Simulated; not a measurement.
# Calculations on Ag

### Relaxation

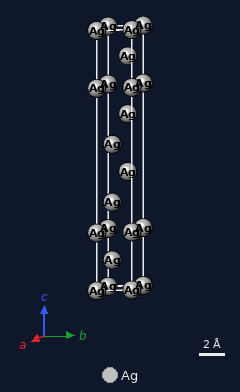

Solid Ag (set up in R-3m), before the relaxation. Style: spheres-only. Shown: the conventional cell (3 times the calculation's cell), slightly off an axis. Lengths and directions refer to the drawn axes.

These are results of an electronic-structure code, DFT PBEsol, scalar-relativistic, plane waves, PAW, not measurements.

The input:
```yaml
crystal:
  lattice:
    - [1.4730471633, 0.8504641762, 7.20465]
    - [-1.4730471633, 0.8504641762, 7.20465]
    - [0.0, -1.7009283525, 7.20465]
  atoms:
    - { symbol: Ag, position: [0.0, 0.0, 0.0] }
    - { symbol: Ag, position: [0.777719, 0.777719, 0.777719] }
    - { symbol: Ag, position: [0.222281, 0.222281, 0.222281] }
basis:
  ecutwfc: 420
kpoints:
  mp_grid: { grid: [18, 18, 18] }
hamiltonian:
  xc: pbesol
scf:
  occupations: { method: gaussian, width: 0.1 }
output:
  forces: true
  stress: true
  eigenvalues: true
relax:
  adjacent_minimum: "off"
  f_tol: 0.005
  max_steps: 80
  cell: { stress_tol: 0.05 }
```

Run as
```bash
dft run input.yaml --threads 1 --pin off --max-ram 2560MiB --backend cpu --events-out ev --progress --plain --runs-dir out
```

> Where does the relaxation end?

Over 3 accepted moves (4 points after the start) the energy falls by 35.0 meV per atom. Largest force component: 0.004 eV/Å at the start, 0.00069 eV/Å at the end. The pressure goes from −7.46 to 0.00 GPa. At 1 point the geometry stayed and the basis and grid were re-selected for the new cell (energy shift of 0.4 meV per atom at most each time). No atom moves by more than 0.005 Å relative to the cell. The drawn cell changes as follows: a = b 2.946 → 2.869 Å (−2.6 %), c 21.614 → 21.059 Å (−2.6 %); the volume changes by −7.6 %. Some distances before and after: Ag1–Ag1 2.946 → 2.869 Å, Ag1–Ag2 2.942 → 2.865 Å. The space group stays R-3m (No. 166). The run took 11 min on 1 thread of Intel(R) Xeon(R) Processor @ 2.50GHz (Skylake/Cascade Lake) (shared host), peak memory 0.97 GiB.

History of the run:

| step | E − E(0), meV/atom | largest force component, eV/Å | pressure, GPa | volume, Å³/atom | note |
| --- | --- | --- | --- | --- | --- |
| 0 | 0.00 | 0.0040 | -7.46 | 18.052 |  |
| 1 | -3.29 | 0.0097 | 10.01 | 15.554 |  |
| 2 | -34.34 | 0.0004 | -1.48 | 16.893 |  |
| 3 | -35.42 | 0.0007 | -0.01 | 16.677 |  |
| 4 | -34.99 | 0.0007 | 0.00 | 16.677 | same geometry, new basis |

The end point in the same view:

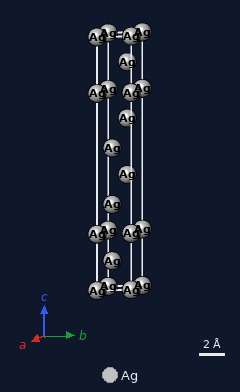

### Relaxation

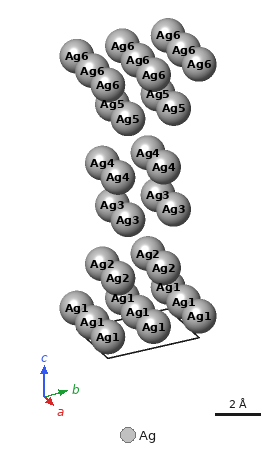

This is the input geometry for a relaxation of a slab of composition Ag (cut from the R-3m phase). Style: spheres-only. Shown: the 2 × 2 repeat of the cell, outlined in the plane, without the vacuum, slightly off an axis.

Case: (0 0 1) slab, atoms relaxed. The slab is the (0 0 1) face of Ag.

Method: DFT PBEsol, scalar-relativistic, plane waves, PAW.

Input
```yaml
crystal:
  lattice:
    - [2.8687411792, 0.0, 0.0]
    - [-1.4343705896, 2.4844027381, 0.0]
    - [0.0, 0.0, 26.6956358961]
  atoms:
    - { symbol: Ag, position: [0.0, 0.0, 0.2809447967] }
    - { symbol: Ag, position: [0.6666666667, 0.3333333333, 0.3685239682] }
    - { symbol: Ag, position: [0.3333333333, 0.6666666667, 0.4561031397] }
    - { symbol: Ag, position: [0.6666666667, 0.3333333333, 0.5438968603] }
    - { symbol: Ag, position: [0.3333333333, 0.6666666667, 0.6314760318] }
    - { symbol: Ag, position: [0.0, 0.0, 0.7190552033] }
basis:
  ecutwfc: 420
kpoints:
  mp_grid: { grid: [12, 12, 1] }
hamiltonian:
  xc: pbesol
scf:
  occupations: { method: gaussian, width: 0.1 }
output:
  forces: true
  eigenvalues: true
  write_density: true
  write_potential: true
  elf: true
  volumetric_format: npy
relax:
  adjacent_minimum: "off"
  f_tol: 0.02
  max_steps: 60
efield:
  axis: 3
  dipole_correction: true
  ramp_width: 0.04
```

Run as
```bash
dft run input.yaml --threads 1 --pin off --max-ram 2560MiB --backend cpu --events-out ev --progress --plain --runs-dir out
```

Q: Predict the outcome.

A: The largest moves relative to the layer's centre, 0.046 Å, are those of Ag1 and Ag6. Ag6 goes along the normal (−c). The lattice vectors keep their values. Near-neighbour distances that change, for instance: Ag1–Ag2 2.865 → 2.846 Å, Ag3–Ag4 2.870 → 2.858 Å. The energy falls by 3.1 meV per cell of the calculation in 2 geometry steps. The largest force component goes from 0.078 to 0.0014 eV/Å. The run took 4.4 min on 1 thread of Intel(R) Xeon(R) Processor @ 2.50GHz (Skylake/Cascade Lake) (shared host), peak memory 0.52 GiB.

History of the run:

| step | E − E(0), meV/atom | largest force component, eV/Å |
| --- | --- | --- |
| 0 | 0.00 | 0.0781 |
| 1 | -0.27 | 0.0545 |
| 2 | -0.52 | 0.0014 |

### A change

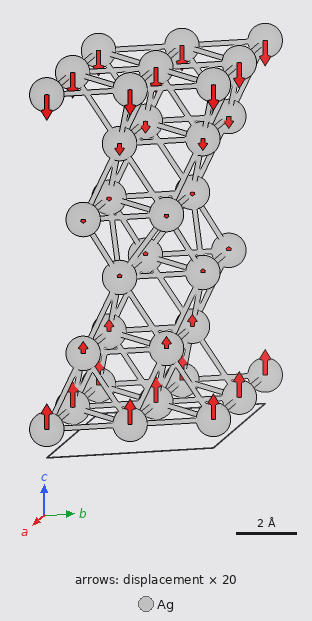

A (0 0 1) slab of Ag as cut from the relaxed bulk. The red arrows show how the atoms are displaced, magnified 20 times. Style: ball-and-stick. Shown: the 2 × 2 repeat of the cell, outlined in the plane, without the vacuum, slightly off an axis.

Level of theory: DFT PBEsol, scalar-relativistic, plane waves, PAW. Set-up: plane-wave cutoff 420 eV; occupations gaussian; smearing width 0.1 eV; no spin polarisation. The k-mesh is chosen for each cell (12×12×5, 12×12×1).

Question: What was done to the structure, and with what result?

Answer: The atoms of the slab are relaxed at the bulk's in-plane cell. The surface energy (mean of the two faces) falls from 1.01 to 1.00 J/m². The top spacing, between the Ag and Ag planes, goes from 2.34 to 2.31 Å (−1.0 %), the bottom one (Ag to Ag) from 2.34 to 2.31 Å (−1.0 %). The cell stays as it was. The largest moves relative to the layer's centre, 0.046 Å, are those of Ag atoms. Some distances before and after: Ag–Ag 2.868 → 2.846 to 2.869 Å.
